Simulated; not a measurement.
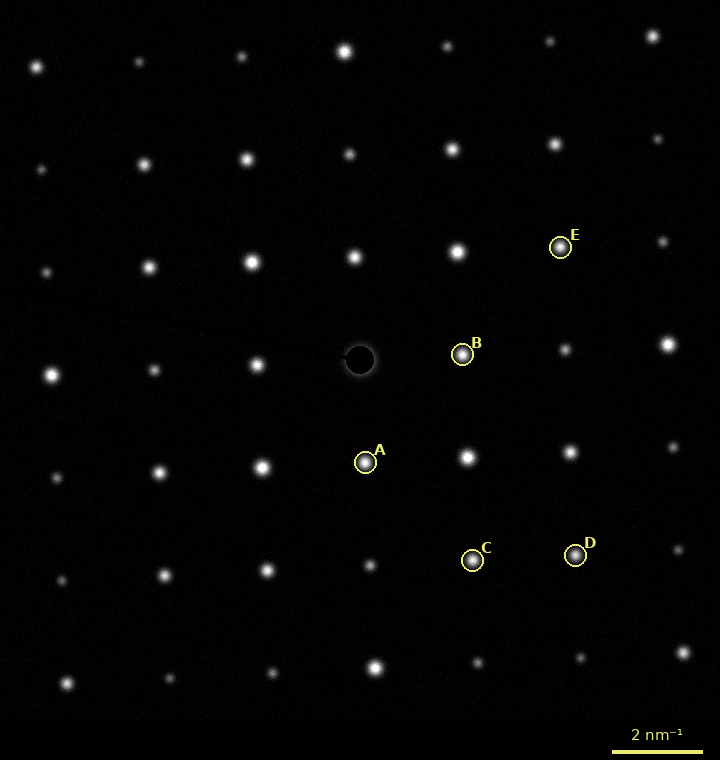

Kinematic zone-axis pattern, calculated for 100 keV electrons with B = 0.5 Å². The zone axis points towards the electron source and the pattern is seen from the source side.

Crystal: Sc, space group I4/mcm (No. 140), a = 6.18 Å, c = 5.42 Å. Structure: the geometry relaxed with DFT PBE, scalar-relativistic, plane waves, PAW.

```
Sc
1.0
     6.17811    0.00000    0.00000
     0.00000    6.17811    0.00000
     0.00000    0.00000    5.41756
Sc
8
Direct
  0.33581 0.16419 0.00000
  0.16419 0.66419 0.00000
  0.33581 0.83581 0.50000
  0.16419 0.33581 0.50000
  0.83581 0.66419 0.50000
  0.66419 0.16419 0.50000
  0.83581 0.33581 0.00000
  0.66419 0.83581 0.00000
```

Spot A is indexed -1 -1 0 and spot B 1 -1 0.

Q: What are the indices of the remaining marked spots?

A: C = 2A + B = -1 -3 0 (d = 1.954 Å). D = 2A + 2B = 0 -4 0 (d = 1.545 Å). E = −A + 2B = 3 -1 0 (d = 1.954 Å).

Q: Which zone axis is this?

A: The cross product of A and B is parallel to [001]; every spot obeys hu + kv + lw = 0.

Q: What are the spacings of A and B and the angle between them?

A: d(A) = 4.369 Å, d(B) = 4.369 Å, and the angle is 90.0°.

Time and hardware: the PBE cell relaxation behind this (4 atoms in its input) took 24 s of wall time on one thread (processor not recorded). The program was a development build.
